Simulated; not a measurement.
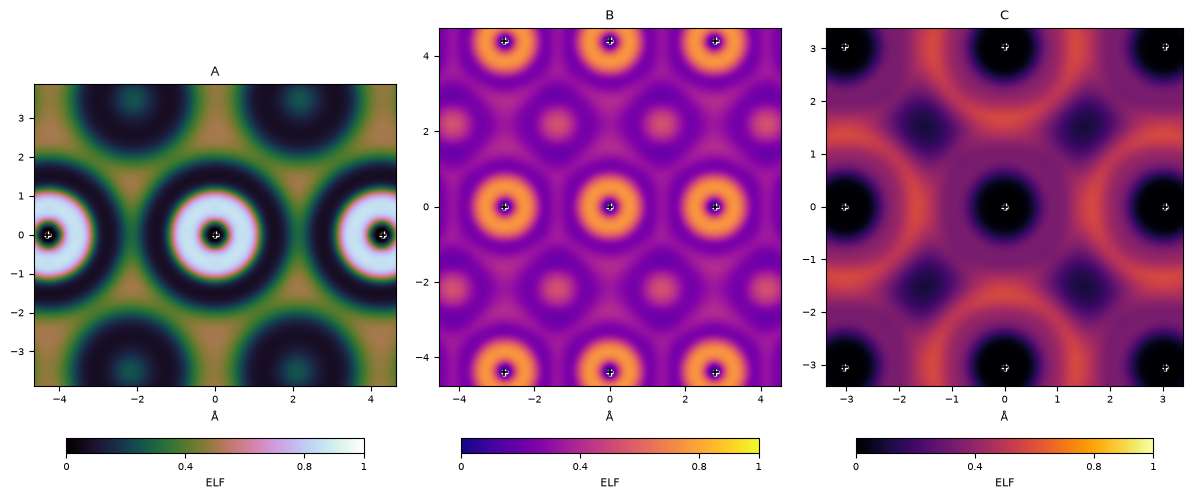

The electron localisation function of 3 systems, each on a plane through atoms (crosses mark nuclei in the plane).

Computed with DFT, LDA, PAW with the program's default frozen-core files, scalar-relativistic.

System 1: Tc, the (100) plane of the conventional cell. Space group P6₃/mmc; changed on purpose from its base cell (equal xx and yy strain of +2 %, PAW files); computed pressure about −22 GPa in this cell; computed without spin polarisation.

System 2: Sr, the (100) plane of the conventional cell. Space group P-1; changed on purpose from its base cell (equal xy, yz and zx shear strains of -1 %, PAW files).

```
Sr
1.0
     2.13634    3.72179   -0.02944
     4.31000   -0.02155   -0.02155
     0.03525    0.03525   -7.05000
Sr
2
Direct
  0.66667 0.66667 0.75000
  0.33333 0.33333 0.25000
```

System 3: SnSb, the (100) plane of the conventional cell. Space group Fm-3m; computed without spin polarisation.

```yaml
crystal:
  lattice:
    - [6.08886, 0.00000, 0.00000]
    - [0.00000, 6.08886, 0.00000]
    - [0.00000, 0.00000, 6.08886]
  atoms:
    - { symbol: Sn, position: [0.00000, 0.00000, 0.00000] }
    - { symbol: Sn, position: [0.50000, 0.50000, 0.00000] }
    - { symbol: Sn, position: [0.50000, 0.00000, 0.50000] }
    - { symbol: Sn, position: [0.00000, 0.50000, 0.50000] }
    - { symbol: Sb, position: [0.50000, 0.00000, 0.00000] }
    - { symbol: Sb, position: [0.00000, 0.50000, 0.00000] }
    - { symbol: Sb, position: [0.00000, 0.00000, 0.50000] }
    - { symbol: Sb, position: [0.50000, 0.50000, 0.50000] }
```

> Which map belongs to which system?

Panel A is system 2, Sr: the plane holds Sr. Sr–Sr (4.31 Å): the ELF is about 0.30 at the midpoint (no shared electron pair shows on this line). Panel B is system 1, Tc: the plane holds Tc. Tc–Tc (2.79 Å): the ELF is about 0.30 at the midpoint; no shared electron pair shows on this line. Panel C is system 3, SnSb: the plane holds Sn and Sb. Sn–Sb (3.04 Å): the ELF is about 0.55 at the midpoint.

Time and hardware: 3 timed runs behind this (inputs of 2 atoms) took 4.7 to 30 s of wall time each, on one thread of Arm Neoverse V2 or Intel Xeon Platinum 8375C (Ice Lake). Launch command: `dft run input.yaml --threads 1 --pin off --max-ram 3072MiB --backend cpu --events-out ev --progress --plain --runs-dir out`. The hosts were shared, so the times are rough. The program was a development build.
